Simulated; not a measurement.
```
Ti Co
1.0
     2.98611    0.00000    0.00000
     0.00000    2.98611    0.00000
     0.00000    0.00000    2.98611
Ti Co
1 1
Cartesian
  0.0000 0.0000 0.0000
  1.4931 1.4931 1.4931
```

Space group Pm-3m; a cell that goes back to a database of computed crystals (as listed there, or changed since), not necessarily the ambient phase; computed pressure about −3 GPa in this cell; computed without spin polarisation.

All numbers below come from an electronic-structure code, DFT, PBE, PAW with the program's default frozen-core files, scalar-relativistic.

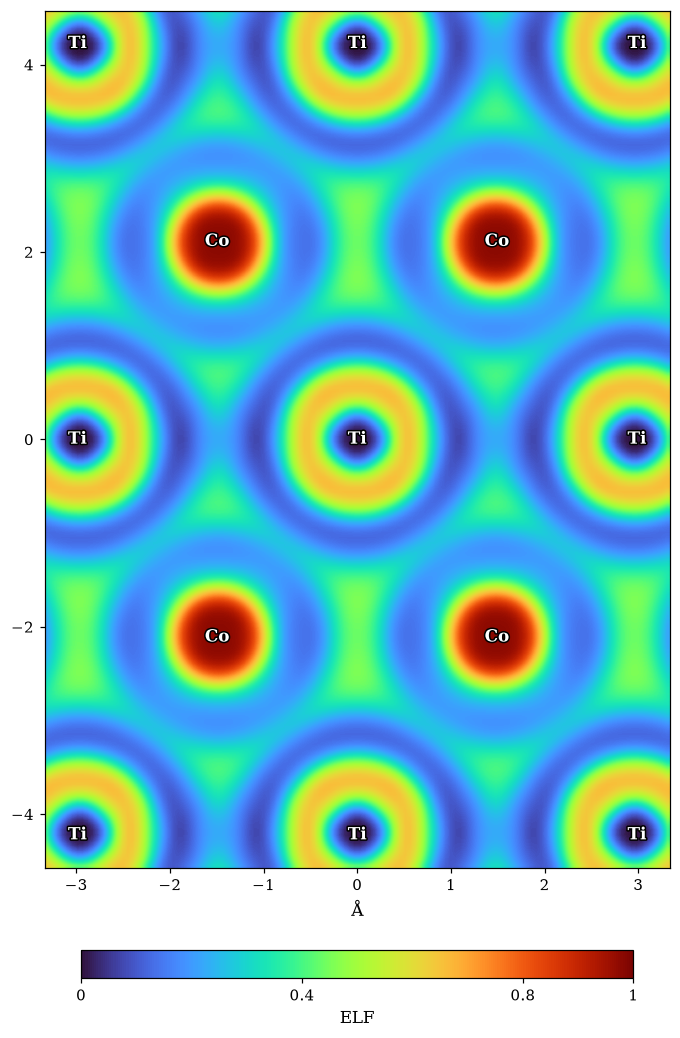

TiCo. Electron localisation function on the (101) plane of the conventional cell.

Core electrons are frozen (PAW), and the valence fields are smoothed inside the atomic spheres.

> Interpret the plot.

- The section cuts through Ti and Co sites.
- Ti–Co (2.59 Å): the ELF is about 0.25 at the midpoint (no localised pair shows between them).
- The features right at Ti and Co lie inside the PAW spheres, where the map follows smoothed inner orbitals and isn't to be read closely.

> Metal or insulator at this level of theory?

It is gapless in this calculation (a metal or semimetal).

Run time: the run behind this (2 atoms in its input) needed 3.5 s (wall time) on one thread of Arm Neoverse V1, with a peak memory of 0.33 GiB. The command was `dft run input.yaml --threads 1 --pin off --max-ram 3072MiB --backend cpu --events-out ev --progress --plain --runs-dir out`. The host was shared, and the program was a development build.
